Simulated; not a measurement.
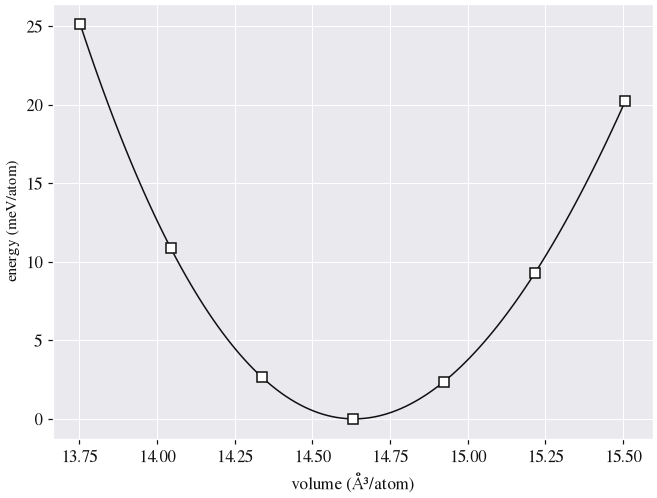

Energy against volume for TiSi, space group Cmmm (No. 65).

A third-order Birch–Murnaghan fit gives V0 = 14.63 Å³/atom, B0 = 137 GPa and B′ = 4.0. The energy is 25.16 meV/atom at volume 13.75 Å³/atom and 20.27 meV/atom at 15.51 Å³/atom; the lowest computed point is at volume 14.63 Å³/atom (−0.01 meV/atom), and no other minimum shows.

Calculation: plane-wave DFT, no spin polarisation; energies at scaled volumes of the given cell, shape and fractions fixed, counted from the fit's minimum, third-order Birch-Murnaghan fit. Level: PBE.

- k mesh: 10×10×7
- occupations: Fermi–Dirac
- smearing width: 0.05 eV
- potentials: PseudoDojo standard
- wave cutoff: 1143 eV
- density cutoff: 4572 eV

Cell as given: a = 2.790 Å, b = 2.790 Å, c = 3.804 Å, α = 90.00°, β = 90.00°, γ = 98.76°; 2 atoms.

Note: the atomic fractions, and in a volume scan the shape, are frozen while scaling, which makes layered, chain and framework solids too stiff.

The PBE equation of state behind this (2 atoms in its input) took 41 s of wall time on 2 threads of Arm Neoverse V1. The host was shared, so the time is rough. The program was a development build.
